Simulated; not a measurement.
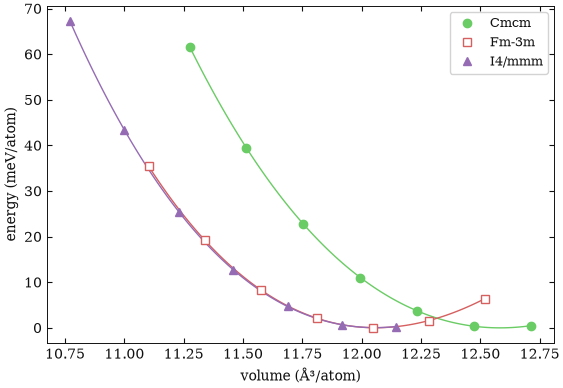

**Figure.** Energy against volume, with one curve for each structure, for Cu. Each energy curve has its own zero, so the curves don't rank the structures.

Settings that differ: Cmcm: k mesh 6×6×6; Fm-3m: k mesh 8×8×8; I4/mmm: k mesh 8×8×8.

The fitted equilibrium volumes, smallest first, are I4/mmm 12.056, Fm-3m 12.059, Cmcm 12.583 Å³/atom. The fitted bulk moduli, smallest first, are Cmcm 116.5, I4/mmm 123.3, Fm-3m 125.8 GPa.

Calculation: plane-wave DFT, no spin polarisation; energies at scaled volumes of the given cell, shape and fractions fixed, counted from the fit's minimum, third-order Birch-Murnaghan fit. Level: HSE06.

occupations Fermi–Dirac; smearing width 0.05 eV; potentials built-in PAW; wave cutoff 420 eV; density cutoff 1680 eV.

Caveats: coarse k mesh; the atomic fractions, and in a volume scan the shape, are frozen while scaling, which makes layered, chain and framework solids too stiff.

Cost: 3 timed runs behind this (HSE06 equation of state) took 93 s to 2.6 min of wall time each, on 2 threads of AMD EPYC 7R13 (Zen 3). The hosts were shared, so the times are rough. The program was a development build.
